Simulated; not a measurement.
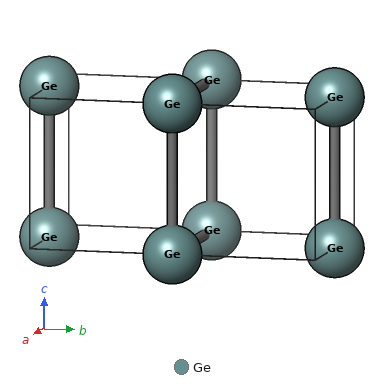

System: Ge, space group Cmmm (No. 65). The picture shows the conventional cell.

The given structure:
```
CELL_PARAMETERS angstrom
1.39715 -2.60052 0.00000
1.39715 2.60052 0.00000
0.00000 0.00000 2.69823
ATOMIC_POSITIONS crystal
Ge 0.50000 0.50000 0.00000
```

How it was computed, with an electronic-structure code: plane-wave DFT, no spin polarisation; energies at scaled volumes of the given cell, shape and fractions fixed, counted from the fit's minimum, third-order Birch-Murnaghan fit. Level: r2SCAN.

```csv
setting,value
k mesh,11×11×10
occupations,Fermi–Dirac
smearing width,0.05 eV
potentials,built-in PAW
wave cutoff,500 eV
density cutoff,2000 eV
```

What does the calculation give for the energy and pressure against volume? The volume takes the values 18.43, 18.82, 19.21, 19.61, 20.00, 20.39, 20.78 Å³/atom.

A third-order Birch–Murnaghan fit gives V0 = 18.74 Å³/atom, B0 = 73.5 GPa and B′ = 4.1. The energy is 1.20 meV/atom at volume 18.43 Å³/atom and 42.86 meV/atom at 20.78 Å³/atom; the lowest computed point is at volume 18.82 Å³/atom (0.09 meV/atom), in a single well. The pressure falls from 1.25 GPa at volume 18.43 Å³/atom to −6.15 GPa at 20.78 Å³/atom, and changes sign near 18.74 Å³/atom.

| volume (Å³/atom) | energy (meV/atom) | pressure (GPa) |
| --- | --- | --- |
| 18.43 | 1.20 | 1.25 |
| 18.82 | 0.09 | −0.32 |
| 19.21 | 2.64 | −1.74 |
| 19.61 | 8.51 | −3.03 |
| 20.00 | 17.37 | −4.19 |
| 20.39 | 28.92 | −5.23 |
| 20.78 | 42.86 | −6.15 |

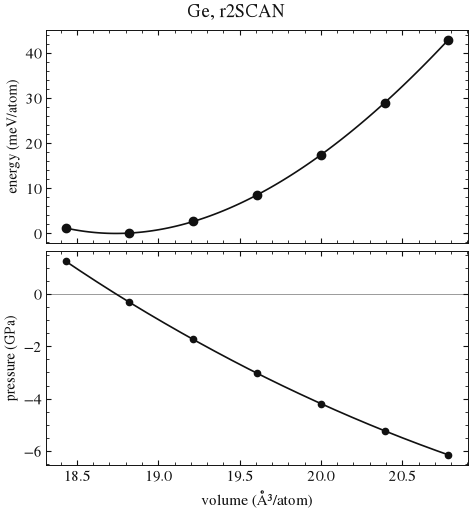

Caveats: the atomic fractions, and in a volume scan the shape, are frozen while scaling, which makes layered, chain and framework solids too stiff.

Run time: the r2SCAN equation of state behind this took 56 s of wall time on 2 threads of Intel Xeon at 2.5 GHz (Skylake/Cascade Lake). The host was shared, and the program was a development build.
